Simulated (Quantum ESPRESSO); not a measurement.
**BaZn$_{2}$As$_{2}$: 7 runs along one coordinate**

System: BaZn$_{2}$As$_{2}$ (5 atoms in the cell).
Method: Kohn-Sham DFT of a periodic cell, PBEsol, GBRV 1.5 PBEsol, no spin polarisation (Quantum ESPRESSO 7.5).

The 7 runs differ only in the geometry, by an even scaling of the cell at fixed fractional positions. The structure derives from a Materials Project entry.

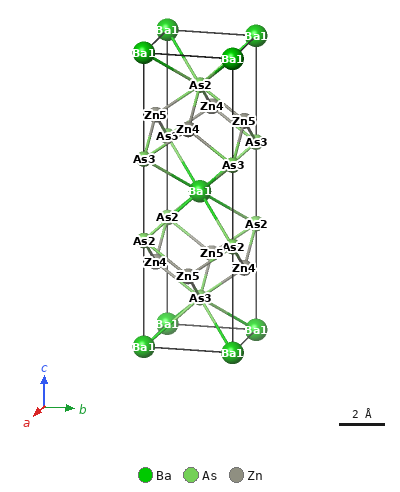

Figure 1. The structure of run 4 (ball-and-stick view of the cell 2 times as large as that of the calculation, set on its symmetry axes, seen slightly off an axis; atoms are numbered from 1 in the order of the input). An atom can appear more than once, as a periodic image.

**Input of run 4**
```
&CONTROL
  calculation = 'scf'
  prefix = 'pwscf'
  outdir = './tmp'
  pseudo_dir = './pseudo'
  tstress = .true.
  disk_io = 'nowf'
/
&SYSTEM
  ibrav = 0
  nat = 5
  ntyp = 3
  ecutwfc = 56
  ecutrho = 448
  nbnd = 40
  occupations = 'smearing'
  smearing = 'fd'
  degauss = 0.00367493
/
&ELECTRONS
  conv_thr = 1d-09
  electron_maxstep = 120
  mixing_beta = 0.5
/
ATOMIC_SPECIES
Ba   137.3270 ba_pbesol_v1.uspp.F.UPF
As    74.9216 as_pbesol_v1.uspp.F.UPF
Zn    65.3800 zn_pbesol_v1.uspp.F.UPF
CELL_PARAMETERS angstrom
  -2.0537858606    2.0537858606    6.8109733398
   2.0537858606   -2.0537858606    6.8109733398
   2.0537858606    2.0537858606   -6.8109733398
ATOMIC_POSITIONS crystal
Ba     0.0000000000    0.0000000000    0.0000000000
As     0.3613891200    0.3613891200    0.0000000000
As     0.6386108800    0.6386108800    0.0000000000
Zn     0.2500000000    0.7500000000    0.5000000000
Zn     0.7500000000    0.2500000000    0.5000000000
K_POINTS automatic
9 9 9 0 0 0
```

Command:
```bash
OMP_NUM_THREADS=1 mpirun -n 2 pw.x -nk 2 -in pw.in > pw.out
```

Lattice vectors (Å) and fractional positions of run 4:
```
  -2.053786    2.053786    6.810973
   2.053786   -2.053786    6.810973
   2.053786    2.053786   -6.810973
Ba  0.000000  0.000000  0.000000
As  0.361389  0.361389  0.000000
As  0.638611  0.638611 -0.000000
Zn  0.250000  0.750000  0.500000
Zn  0.750000  0.250000  0.500000
```

Run 2 differs from it as follows:
```diff
-  -2.0537858606    2.0537858606    6.8109733398
-   2.0537858606   -2.0537858606    6.8109733398
-   2.0537858606    2.0537858606   -6.8109733398
+  -2.0260285950    2.0260285950    6.7189218754
+   2.0260285950   -2.0260285950    6.7189218754
+   2.0260285950    2.0260285950   -6.7189218754
```

**Results, with one run withheld**

| run | volume per atom (Å³) | free energy per atom, from the lowest run given (meV) | pressure (GPa) |
| --- | --- | --- | --- |
| 1 | 21.604 | 8.47 | 2.91 |
| 2 | 22.064 | ? | ? |
| 3 | 22.523 | 0.00 | 0.02 |
| 4 | 22.983 | 1.55 | −1.20 |
| 5 | 23.443 | 6.42 | −2.29 |
| 6 | 23.902 | 14.26 | −3.27 |
| 7 | 24.362 | 24.74 | −4.14 |

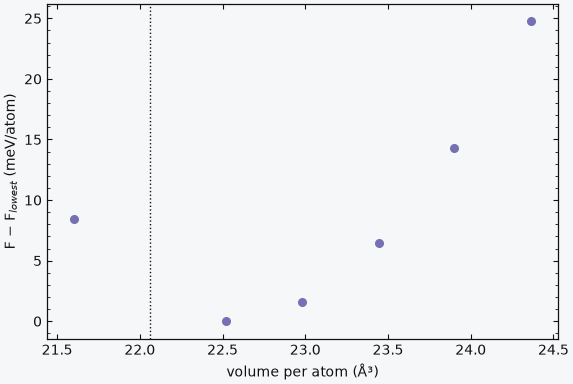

Figure 2. Free energy per atom of the runs given; the dotted line marks run 2.

What should run 2 give?

A cubic polynomial in V^(−2/3) (the Birch–Murnaghan form), fitted to the 6 runs given, misses them by at most 0.01 meV per atom. With x = V^(−2/3) − 0.12327 Å⁻², it reads F = 2.5397 − 2534.9 x + 6.2725e+05 x² + 1.348e+06 x³ (meV per atom). At run 2 it gives 2.15 meV per atom, and the run itself gives 2.16. The slope of the fit gives a pressure −dF/dV of 1.45 GPa there, and the run prints 1.38 GPa. The two needn't agree exactly: the fit is approximate, and the printed stress carries an error of its own. The fit has its minimum at 22.552 Å³ per atom, where V d²F/dV² gives 63 GPa. Cell shape and fractional positions are held, so this is the stiffness under even scaling; the relaxed bulk modulus wasn't computed.

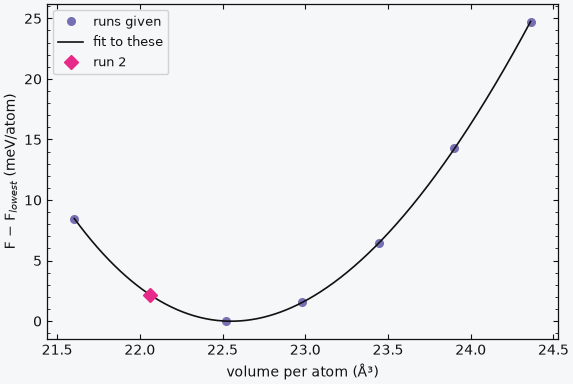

Figure 3. The fit and the withheld run.

**Some lines of the output (run 2)**
```
[...]
     total energy              =   -1072.68912613 Ry
     total energy              =   -1072.79528964 Ry
     total energy              =   -1072.85965382 Ry
     total energy              =   -1072.86107049 Ry
     total energy              =   -1072.86124077 Ry
     total energy              =   -1072.86126309 Ry
     total energy              =   -1072.86126919 Ry
     total energy              =   -1072.86126942 Ry
     total energy              =   -1072.86126944 Ry
     the Fermi energy is    10.0454 ev
!    total energy              =   -1072.86126944 Ry
     The total energy is F=E-TS. E is the sum of the following terms:
     Computing stress (Cartesian axis) and pressure
          total   stress  (Ry/bohr**3)                   (kbar)     P=       13.83
```

Notes on the run: negative rho.

Cost: 6 of the runs behind this (PBEsol single point; inputs of 5 atoms) needed 7 to 7.8 min of wall time each (median 7.3 min), on 2 MPI ranks of Arm Neoverse V2. The hosts were shared, so the times are rough.
